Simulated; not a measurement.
## Run report: AlP, single-point calculation

AlP (F-43m, 2 atoms in the cell), set up with DFT, LDA, plane waves, PAW.

The structure derives from an entry of the Crystallography Open Database.

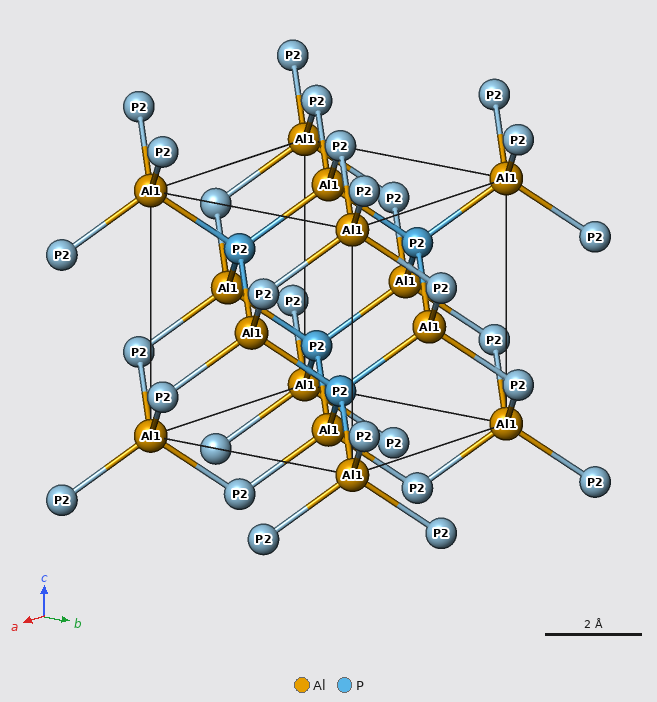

Fig. 1: The structure as given in the input (ball-and-stick view of the cell 4 times as large as that of the calculation, set on its symmetry axes, seen at an oblique angle; neighbours outside the cell are drawn fainter; atoms are numbered from 1 in the order of the input).

The input:
```yaml
crystal:
  lattice:
    - [0.0, 2.6418179154, 2.6418179154]
    - [2.6418179154, 0.0, 2.6418179154]
    - [2.6418179154, 2.6418179154, 0.0]
  atoms:
    - { symbol: Al, position: [0.0, 0.0, 0.0] }
    - { symbol: P, position: [0.75, 0.75, 0.75] }
basis:
  ecutwfc: 420
kpoints:
  mp_grid: { grid: [8, 8, 8] }
hamiltonian:
  xc: lda
scf:
  occupations: { method: fixed }
  convergence: { dr2_threshold: -1.0e-06 }
  max_iter: 100
output:
  forces: true
  eigenvalues: true
  stress: true
```

Machine: 1 thread of Arm Neoverse N1, 54 GiB of memory available, shared host.

Launched with:
```bash
dft run input.yaml --threads 1 --pin off --max-ram 1228MiB --backend cpu --events-out ev --progress --plain --runs-dir out
```

Log:
```
Error: invalid value for `scf.convergence.dr2_threshold`: must be finite and > 0; got -0.000001 eV
```

What the run reported:

```tsv
quantity	value
outcome	refused by the program
space group (tolerance 0.01 Å)	F-43m (216)
```

A setting was made wrong on purpose: a threshold that can't be met (`scf.convergence.dr2_threshold`). The program refused the input: “invalid value for `scf.convergence.dr2_threshold`: must be finite and > 0; got -0.000001 eV”

Run time: the run behind this (2 atoms in its input) lasted 0.02 s of wall time on one thread of Arm Neoverse N1. The machine was shared, and the program was a development build.
